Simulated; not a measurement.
**Run report: ZrO$_{2}$, geometry relaxation (part 2 of 2)**

Continued. System: ZrO$_{2}$ (3 atoms in the cell). Method: DFT PBE+D3(BJ), scalar-relativistic, plane waves, PAW, no spin polarisation; cutoff 420 eV, 8×8×8 k-mesh, Gaussian smearing of 0.02 eV. The structure derives from an entry of the Crystallography Open Database.

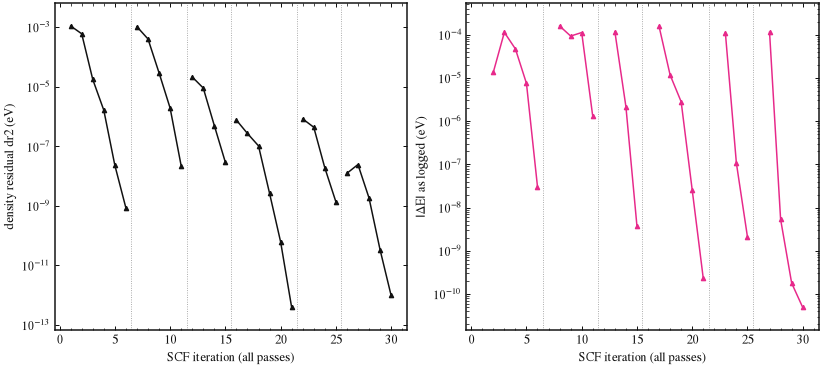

*Convergence of the self-consistent field: density residual dr2 and size of the energy change against the SCF iteration. The dotted lines part the SCF passes of the relaxation: geometry steps, rejected trials and re-solves on a re-selected basis.*

The 6 passes take 4 to 6 iterations each, 30 in all.

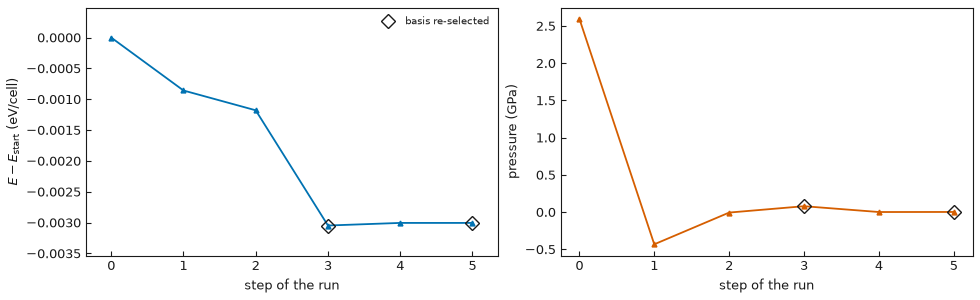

*Progress of the relaxation, step by step (the first geometry is step 0 here and step 1 in the log).*

Over 3 geometry steps the energy falls by 3.0 meV per cell of the calculation. All forces vanish by symmetry, so only the cell relaxes. Pressure: 2.60 GPa at the start and 0.00 GPa at the end. No atom moves by more than 0.005 Å relative to the cell. The energy change given includes the shifts at the re-selections in mid-walk, which come without any move. A last SCF at the same geometry on a re-selected plane-wave basis shifts the energy by next to nothing (0.0 meV per cell of the calculation).

```
basis re-selected at this cell: Δ(F+E_penalty+E_count) = -4.220e-10 eV, ΔP = +0.001 GPa vs the last step (what re-selecting the basis moved, of the pressure what is left beyond the Pulay correction that the steps carried, after the strain that the cell walked since its last selection, with what the two solves' SCF thresholds leave and, on support functions, any second-order correction that the steps lacked; it is no measure of the basis error at this ecutwfc). This SCF's stress stands 2.31e-3 GPa from its target on what of the cell is left free (relax.cell.stress_tol is 5.00e-2 GPa) and its largest allowed force component is 4.53e-18 eV/Å (relax.f_tol is 5.00e-3 eV/Å): within both
SCF converged after 5 iterations
Free energy (F): -5324.615834 eV
Harris-Foulkes:  -5324.615834 eV  (|F-HF|=1.82e-12)
Internal energy: -5324.615834 eV  (E = F + TS)
E sigma→0 (E₀):  -5324.615834 eV
Fermi energy:    13.857670 eV
--- Per-component energies (eV) ---
  E_band       = -60.275332
  E_kinetic    = 688.127373
  E_local      = -1138.915569  (includes V_loc(G=0)·N_el)
  E_nonlocal   = 171.155856
  E_hartree    = 376.221388
  E_xc         = -312.165935
  E_vxc        = -383.120544  (∫ρ·V_xc dr)
  E_paw        = -3268.862525  (= ΣΔE_a)
  E_vpaw       = -149.970283  (= ΣTr[D̂ρ^β])
  E_aug_tail   = 0.005025  (compensation charges beyond the density's cutoff)
  E_ewald      = -1839.379004
  E_disp       = -0.802443  (pairwise vdW)
  E_smearing   = -0.000000  (= −TS)
  E_closure    = 0.000000  (closes the sum)
  Σ components = -5324.615834   (vs F -5324.615834, Δ=0.00e0)
--- Forces (eV/Å), atoms counted from 1 ---
  atom   1  Zr     0.00000000    -0.00000000     0.00000000
  atom   2  O     -0.00000000     0.00000000    -0.00000000
  atom   3  O     -0.00000000     0.00000000     0.00000000
  max |Σ_I F_I| component: 2.89e-18 eV/Å
--- Stress (GPa, compression-positive) ---
        0.002307       0.000000      -0.000000
       -0.000000       0.002307       0.000000
       -0.000000       0.000000       0.002307
  P = ⅓ Tr σ = 0.0023 GPa (0.023 kbar)
--- Band table (eV; the first three rows and the last of 29) ---
  k-point 0: bands = ["-35.8984", "-13.7180", "-13.7180", "-13.7180", "-6.0289", "-3.4629", "6.9366", "6.9366", "6.9366", "11.6424", "11.6424", "11.6424", "15.5396", "15.5396", "18.7672", "21.5568"]
  k-point 1: bands = ["-35.8915", "-13.8304", "-13.7284", "-13.7284", "-5.8108", "-3.6194", "7.0874", "7.0874", "7.3562", "11.2754", "11.3641", "11.3641", "15.8246", "15.8246", "19.2347", "21.0419"]
  k-point 2: bands = ["-35.8748", "-14.0836", "-13.7535", "-13.7535", "-5.3422", "-3.8989", "7.4571", "7.4571", "8.3452", "10.5426", "10.8753", "10.8753", "16.2344", "16.2344", "19.0110", "20.9036"]
  k-point 28: bands = ["-35.8353", "-14.1899", "-14.1899", "-13.8976", "-4.2733", "-4.2733", "7.4305", "7.5146", "9.7967", "9.7967", "10.7966", "11.9738", "16.6268", "16.7653", "18.4767", "18.4767"]
--- Relaxed structure (4 steps of the walk, 4 accepted, 2 SCFs on fresh bases) ---
  F+E_penalty+E_count = -5324.61583385 eV   max|allowed force component| = 4.530e-18 eV/Å   (the final SCF, on the basis selected at the relaxed cell)
  cell:  # Å, volume = 32.9208 Å³
    - [-2.7387624676813793e-34, 2.543782178235082, 2.543782178235082]
    - [2.543782178235082, 1.0190744065791179e-34, 2.543782178235082]
    - [2.543782178235082, 2.543782178235082, -1.8789184371302487e-34]
  atoms:
    - { symbol: Zr, position: [1.7397110300677274e-34, -1.4506677117195778e-34, -1.2862273097873223e-34] }
    - { symbol: O, position: [0.25, 0.25, 0.25] }
    - { symbol: O, position: [0.7500000000000001, 0.7500000000000001, 0.7500000000000001] }
```

**Trajectory as extended XYZ (Å, eV, eV/Å), 6 frames, from step=1 to step=6**
```
3
Lattice="0.0000 2.5350 2.5350 2.5350 0.0000 2.5350 2.5350 2.5350 0.0000" Properties=species:S:1:pos:R:3:forces:R:3 step=1 energy=-5324.61283 pressure_GPa=2.60
Zr    0.0000    0.0000    0.0000    0.0000   0.0000   0.0000
O     1.2675    1.2675    1.2675    0.0000   0.0000   0.0000
O     3.8025    3.8025    3.8025    0.0000   0.0000   0.0000
3
Lattice="0.0000 2.5449 2.5449 2.5449 0.0000 2.5449 2.5449 2.5449 0.0000" Properties=species:S:1:pos:R:3:forces:R:3 step=2 energy=-5324.61369 pressure_GPa=-0.43
Zr    0.0000    0.0000    0.0000    0.0000   0.0000   0.0000
O     1.2725    1.2725    1.2725    0.0000   0.0000   0.0000
O     3.8174    3.8174    3.8174    0.0000   0.0000   0.0000
3
Lattice="0.0000 2.5435 2.5435 2.5435 0.0000 2.5435 2.5435 2.5435 0.0000" Properties=species:S:1:pos:R:3:forces:R:3 step=3 energy=-5324.61401 pressure_GPa=-0.01
Zr    0.0000    0.0000    0.0000    0.0000   0.0000   0.0000
O     1.2718    1.2718    1.2718    0.0000   0.0000   0.0000
O     3.8153    3.8153    3.8153    0.0000   0.0000   0.0000
3
Lattice="0.0000 2.5435 2.5435 2.5435 0.0000 2.5435 2.5435 2.5435 0.0000" Properties=species:S:1:pos:R:3:forces:R:3 step=4 energy=-5324.61588 pressure_GPa=0.08
Zr    0.0000    0.0000    0.0000    0.0000   0.0000   0.0000
O     1.2718    1.2718    1.2718    0.0000   0.0000   0.0000
O     3.8153    3.8153    3.8153    0.0000   0.0000   0.0000
3
Lattice="0.0000 2.5438 2.5438 2.5438 0.0000 2.5438 2.5438 2.5438 0.0000" Properties=species:S:1:pos:R:3:forces:R:3 step=5 energy=-5324.61583 pressure_GPa=0.00
Zr    0.0000    0.0000    0.0000    0.0000   0.0000   0.0000
O     1.2719    1.2719    1.2719    0.0000   0.0000   0.0000
O     3.8157    3.8157    3.8157    0.0000   0.0000   0.0000
3
Lattice="0.0000 2.5438 2.5438 2.5438 0.0000 2.5438 2.5438 2.5438 0.0000" Properties=species:S:1:pos:R:3:forces:R:3 step=6 energy=-5324.61583 pressure_GPa=0.00
Zr    0.0000    0.0000    0.0000    0.0000   0.0000   0.0000
O     1.2719    1.2719    1.2719    0.0000   0.0000   0.0000
O     3.8157    3.8157    3.8157    0.0000   0.0000   0.0000
```

The run was set up as follows.

**The input**
```yaml
crystal:
  lattice:
    - [0.0, 2.535, 2.535]
    - [2.535, 0.0, 2.535]
    - [2.535, 2.535, 0.0]
  atoms:
    - { symbol: Zr, position: [0.0, 0.0, 0.0] }
    - { symbol: O, position: [0.25, 0.25, 0.25] }
    - { symbol: O, position: [0.75, 0.75, 0.75] }
basis:
  ecutwfc: 420
kpoints:
  mp_grid: { grid: [8, 8, 8] }
hamiltonian:
  xc: pbe
  dispersion: d3bj
scf:
  occupations: { method: gaussian, width: 0.02 }
output:
  forces: true
  stress: true
  eigenvalues: true
relax:
  adjacent_minimum: "off"
  f_tol: 0.005
  max_steps: 80
  cell: { stress_tol: 0.05 }
```

Launch command:
```bash
dft run input.yaml --threads 8 --pin off --max-ram 20480MiB --backend cpu --events-out ev --progress --plain --runs-dir out
```

**Key numbers**

| quantity | value |
| --- | --- |
| outcome | converged |
| space group (tolerance 0.01 Å) | Fm-3m (225) |
| electrons treated | 24 |
| free energy | −5324.6158 eV |
| Fermi energy | 13.858 eV |
| gap on the k-point mesh | 3.36 eV |
| pressure | 0.00 GPa |
| final volume | 32.92 Å³ |
| largest force (length of the vector) at the end | under 0.001 eV/Å |
| final cell | a = 3.597 Å, b = 3.597 Å, c = 3.597 Å, α = 60.00°, β = 60.00°, γ = 60.00° |
| hardware | 8 threads of Intel Xeon (Granite Rapids), 32 GiB of memory available, shared host |
| wall time | 0.97 s (CPU time 4.2 s) |
| peak memory | 0.37 GiB |
